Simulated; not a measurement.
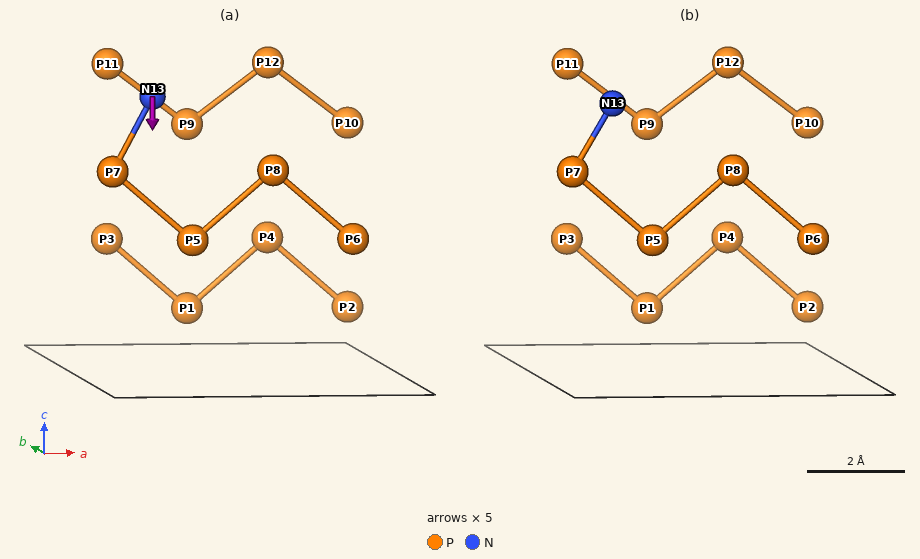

The structure of a slab of composition P₁₂N (cut from the Cmce phase) before (left) and after (right) a constrained relaxation, at one scale. The purple arrows give the displacements, 5 times their true length.

A ball-and-stick model of the cell of the calculation, outlined in the plane, without the vacuum, seen slightly off an axis.

Case: N over the place (0/4, 2/4) of the surface cell, its height relaxed. The slab is the (0 0 1) face of P with N on it. 12 atoms are held fixed.

Theory: DFT PBE+D3(BJ), scalar-relativistic, plane waves, PAW.

Input file:
```yaml
crystal:
  lattice:
    - [6.6450484625, 0.0, 0.0]
    - [-1.6612621156, 5.0957603527, 0.0]
    - [0.0, 0.0, 24.6510754838]
  atoms:
    - { symbol: P, position: [0.4468098299, 0.7872393196, 0.344812542] }
    - { symbol: P, position: [0.9468098299, 0.7872393196, 0.344812542] }
    - { symbol: P, position: [0.1968098299, 0.7872393196, 0.4050213962] }
    - { symbol: P, position: [0.6968098299, 0.7872393196, 0.4050213962] }
    - { symbol: P, position: [0.3031901701, 0.2127606804, 0.4293293915] }
    - { symbol: P, position: [0.8031901701, 0.2127606804, 0.4293293915] }
    - { symbol: P, position: [0.0479243632, 0.1918002927, 0.4898410888] }
    - { symbol: P, position: [0.5479243632, 0.1918002927, 0.4898410888] }
    - { symbol: P, position: [0.4397086399, 0.7619895406, 0.5041806547] }
    - { symbol: P, position: [0.9397086399, 0.7619895406, 0.5041806547] }
    - { symbol: P, position: [0.1711707016, 0.6886724762, 0.559965079] }
    - { symbol: P, position: [0.6711707016, 0.6886724762, 0.559965079] }
    - { symbol: "N", position: [0.1711707016, 1.1886724762, 0.5542858136] }
basis:
  ecutwfc: 420
kpoints:
  mp_grid: { grid: [5, 6, 1] }
hamiltonian:
  xc: pbe
  dispersion: d3bj
scf:
  occupations: { method: gaussian, width: 0.1 }
output:
  forces: true
  eigenvalues: true
  write_density: true
  write_potential: true
  elf: true
  volumetric_format: npy
relax:
  adjacent_minimum: "off"
  f_tol: 0.02
  max_steps: 25
  constraints:
    - { sites: [0, 1, 2, 3, 4, 5, 6, 7, 8, 9, 10, 11] }
    - { site: 12, fix: xy }
efield:
  axis: 3
  dipole_correction: true
  ramp_width: 0.04
```

Command:
```bash
dft run input.yaml --threads 2 --pin off --max-ram 5120MiB --backend cpu --events-out ev --progress --plain --runs-dir out
```

### Describe what moved and what it gained.

The energy falls by 0.170 eV per cell of the calculation in 3 accepted moves (4 points after the start). The largest force component left free by the constraints goes from 2 to 0.017 eV/Å. 1 step only repeated the SCF at the same geometry. The largest move is that of N13, 0.15 Å along the normal (−c). P stays in place. The lattice vectors keep their values. Near-neighbour distances that change, for instance: P7–N13 1.790 → 1.661 Å. Among the angles between lasting bonds that change: P5–P7–N13 104.5° → 102.2°, P6–P7–N13 159.2° → 161.6°.

Limits of the set-up: the cell has an odd number of electrons but was run without spin polarisation; the periodic images lie only 5.4 Å apart, so the values are limited by the cell's size.

The PBE+D3(BJ) relaxation behind this (13 atoms in its input) took 3.2 min on 2 threads of Arm Neoverse V2, with a peak memory of 1.2 GiB. The host was shared with other jobs. The program was a development build.
